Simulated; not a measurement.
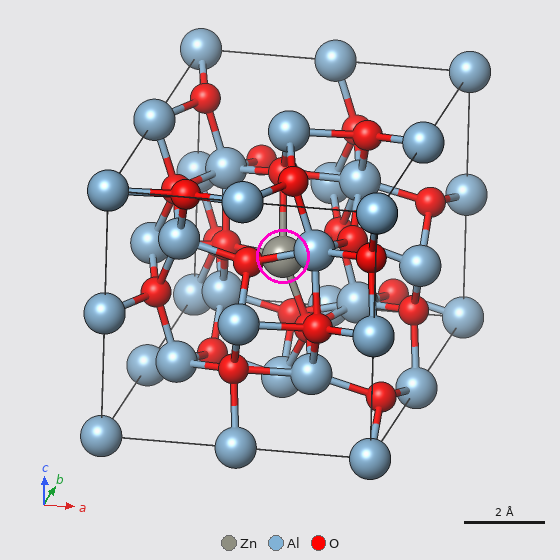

Structure drawing (ball-and-stick), viewed from a general direction. The frame is the supercell; atoms at its boundary are shown with their periodic copies. The host is Al2O3, in a cell of 40 sites, and the cell is neutral. A ring marks the defect's site.

Question: What defect is present?

Answer: Zinc on an aluminium site (a substitutional impurity). It is bonded to six O at about 2.0 to 2.1 Å.

Results below were computed with an electronic-structure code, DFT PBE, scalar-relativistic, plane waves, PAW; the settings were 420 eV cutoff, a 2×2×2 grid in reciprocal space, Gaussian smearing of 0.02 eV, collinear spins.

Question: Is there a net moment in the defective cell?

Answer: Yes, a net moment of 1.0 μB per cell in this solution.

The atoms were relaxed in the host's cell with DFT PBE, scalar-relativistic, plane waves, PAW.

The PBE relaxation behind this (40 atoms in its input) took 41 s on 8 threads of Arm Neoverse V2, with a peak memory of 1.2 GiB. The machine was shared with other jobs. The program was a development build.
